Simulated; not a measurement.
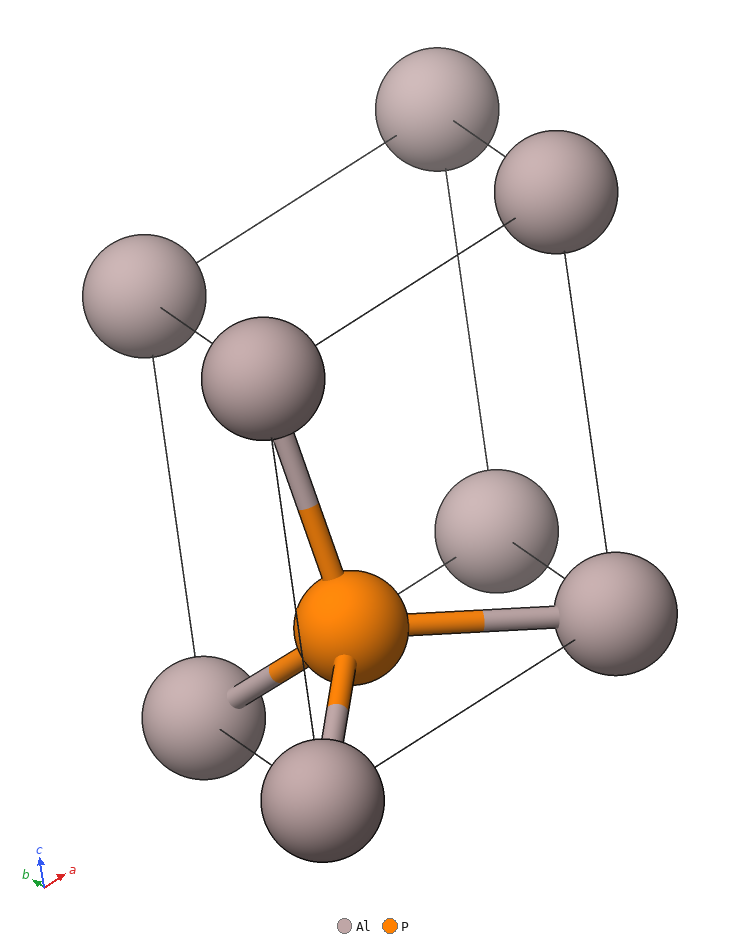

A ball-and-stick picture of a crystal structure, seen slightly off an axis. The parallelepiped is the simulation cell.

```yaml
crystal:
  lattice:
    - [0.00000, 2.71395, 2.71395]
    - [2.71395, 0.00000, 2.71395]
    - [2.71395, 2.71395, 0.00000]
  atoms:
    - { symbol: Al, position: [0.00000, 0.00000, 0.00000] }
    - { symbol: P, position: [0.25000, 0.25000, 0.25000] }
```

Run with DFT, PAW plane waves, PBE and these settings: plane waves up to 420 eV, k-points on an 8×8×8 grid, Fermi-Dirac smearing of 0.1 eV, no spin polarisation.

> What does a Bader analysis give?

Al +2.11 e; P -2.11 e.

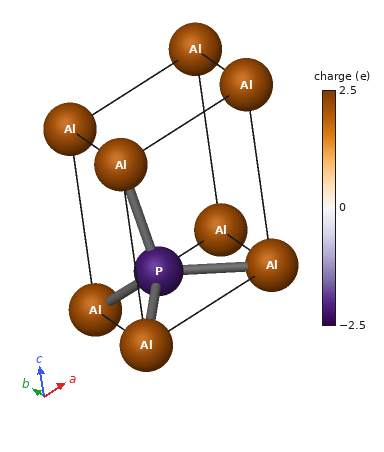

The atoms coloured by those charges.

Origin: a structure as deposited in the Crystallography Open Database, scaled to 100.4 % of the listed volume; unrelaxed. It was run through an electronic-structure code as a DFT input.

Run time: the run behind this (2 atoms in its input) took 22 s (wall time) on one thread (processor not recorded). The program was a development build.
